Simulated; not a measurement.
ScAl3: several calculations on one system

## 1. Relaxation

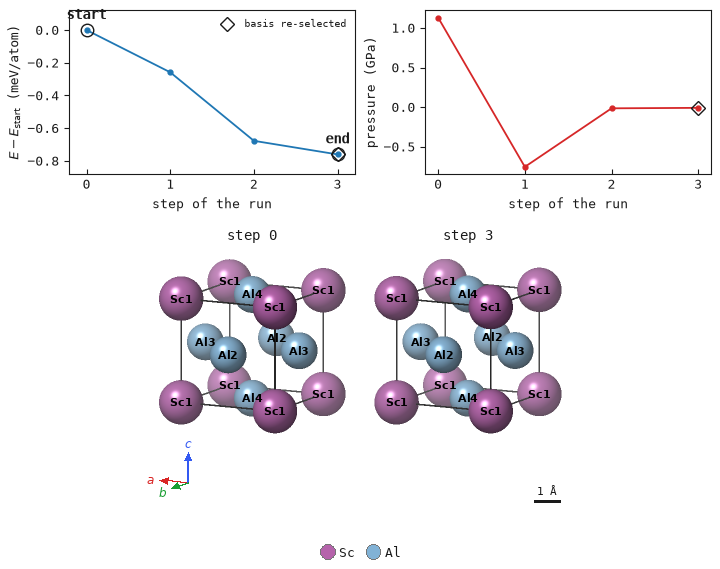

First and last geometry of a relaxation of solid ScAl3 (set up in Pm-3m), with the history of the run. Style: spheres-only. Shown: the cell of the calculation, from a free direction.

Theory: DFT PBE, scalar-relativistic, plane waves, PAW. Set-up: plane-wave cutoff 420 eV; k-point mesh 10 × 10 × 10; occupations gaussian; smearing width 0.1 eV; no spin polarisation; cell and atoms relaxed; force threshold 0.005 eV/Å; at most 80 steps.

Read the history and describe the run.

It converged. The energy falls by 0.8 meV per atom in 2 accepted moves (3 points after the start). All forces vanish by symmetry, so only the cell relaxes. Pressure: 1.13 GPa at the start and −0.01 GPa at the end. At 1 point the geometry stayed and the basis and grid were re-selected for the new cell (energy shift of 0.1 meV per atom at most each time). No atom moves by more than 0.005 Å relative to the cell. Cell: a = b = c 4.088 → 4.105 Å (+0.4 %). Volume +1.3 %. Among the contacts that change: Sc1–Al2 2.891 → 2.903 Å, Al2–Al3 2.891 → 2.903 Å. The space group stays Pm-3m (No. 221).

## 2. Scan

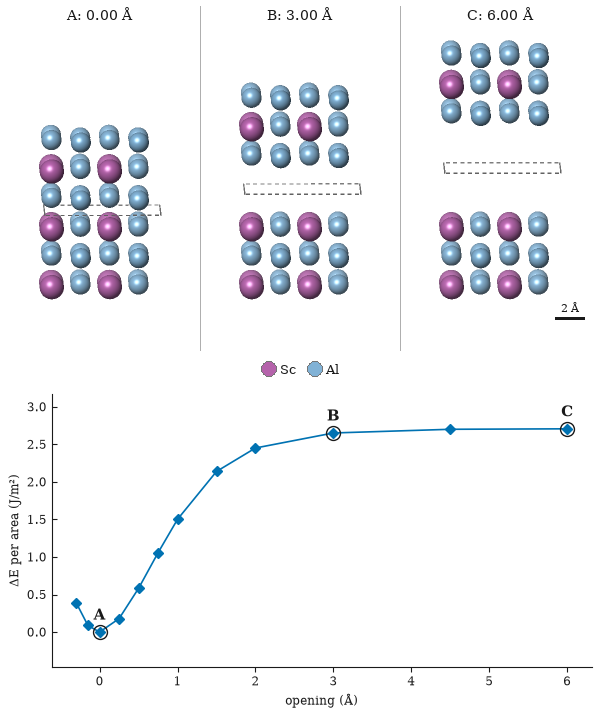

Energy scan for solid ScAl$_{3}$ (Pm-3m), in which the crystal is pulled apart rigidly along the normal of the (1 0 0) plane of the conventional cell, at a cut between a plane of Al/Sc below and one of Al above, 2.05 Å apart. One cut stands in each cell, which starts 12.3 Å high; nothing is relaxed, and the dashed outline marks the cut. The lettered frames are marked on the plot. Style: spheres-only. Shown: the layers on both sides of the cut, from the side, nearly along the cut plane.

All numbers below come from an electronic-structure code, DFT PBE, scalar-relativistic, plane waves, PAW. Set-up: plane-wave cutoff 420 eV; k-point mesh 11 × 11 × 4; occupations gaussian; smearing width 0.15 eV; no spin polarisation. Energies (free energies at the smearing named) are counted from the relaxed crystal.

### Describe the profile.

At the widest opening, 6.00 Å, the energy has risen by 2.707 J/m², where the curve has levelled off: this is the ideal work of separation, the sum of the two unrelaxed surface energies of a slab 12.3 Å thick. The steepest rise lies between 0.50 Å and 0.75 Å, with a mean traction of about 19 GPa. Pressing the cut together by 0.30 Å costs 0.390 J/m².

## 3. Scan

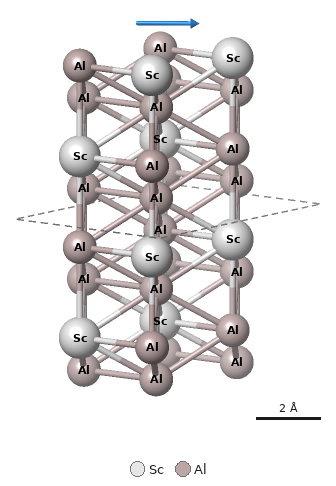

Crystalline ScAl₃ (Pm-3m): the crystal above a cut along the (1 1 0) plane of the conventional cell (between a plane of Al/Sc below and one of Al above, 1.45 Å apart) is slid rigidly by fractions of an in-plane lattice vector 7.11 Å long (a generalised stacking fault). One cut stands in each cell, which starts 11.6 Å high; nothing is relaxed, and the dashed outline marks the cut, the arrow on top the direction of slip. The picture shows the perfect crystal around the cut (dashed). Style: ball-and-stick. Shown: the layers on both sides of the cut, from the side, nearly along the cut plane.

The calculation used DFT PBE, scalar-relativistic, plane waves, PAW. Settings: plane-wave cutoff 420 eV; k-point mesh 11 × 8 × 4; occupations gaussian; smearing width 0.15 eV; no spin polarisation. Energies (free energies at the smearing named) are counted from the relaxed crystal.

```
Sc Al
1.0
     0.00000    0.00000   -4.10533
    -4.10533    4.10533    0.00000
     8.21066    8.21066    0.00000
Sc Al
4 12
Direct
  0.00000 0.00000 0.00000
  0.00000 0.50000 0.25000
  0.00000 0.00000 0.50000
  0.00000 0.50000 0.75000
  0.50000 0.25000 0.37500
  0.50000 0.75000 0.62500
  0.50000 0.25000 0.87500
  0.50000 0.75000 0.12500
  0.50000 0.25000 0.12500
  0.50000 0.75000 0.37500
  0.50000 0.25000 0.62500
  0.50000 0.75000 0.87500
  0.00000 0.00000 0.25000
  0.00000 0.50000 0.50000
  0.00000 0.00000 0.75000
  0.00000 0.50000 0.00000
```

Predict the energy profile (the slip: 0.000, 0.167, 0.333, 0.500, 1.000).

| slip (fraction of the lattice vector) | γ (mJ/m²) |
| --- | --- |
| 0.000 | 0 |
| 0.167 | 3425 |
| 0.333 | 10645 |
| 0.500 | 6380 |
| 1.000 | 0 |

Points that are alike by symmetry were computed once.

The curve starts and ends at zero, since a full lattice vector restores the crystal. Its highest computed point is 10645 mJ/m² at slip 0.333. The points are too sparse to place its extrema closely. Relaxation across the fault would lower the values.

As a plot (hollow markers are points alike by symmetry):

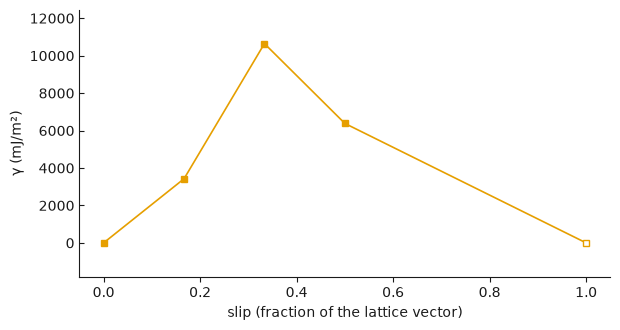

Wall time of the runs, where recorded: PBE cell relaxation (4 atoms), 10 s on 4 threads of AMD EPYC (Zen 3); PBE single point (16 runs, 12 to 16 atoms), 20 s to 2.3 min each on 2 threads of Arm Neoverse V1. Launch command of the longest: `dft run input.yaml --threads 2 --pin off --max-ram 5120MiB --backend cpu --events-out ev --progress --plain --runs-dir out`. The times give a sense of scale, and aren't a controlled comparison. The hosts were shared with other jobs. The program was a development build.
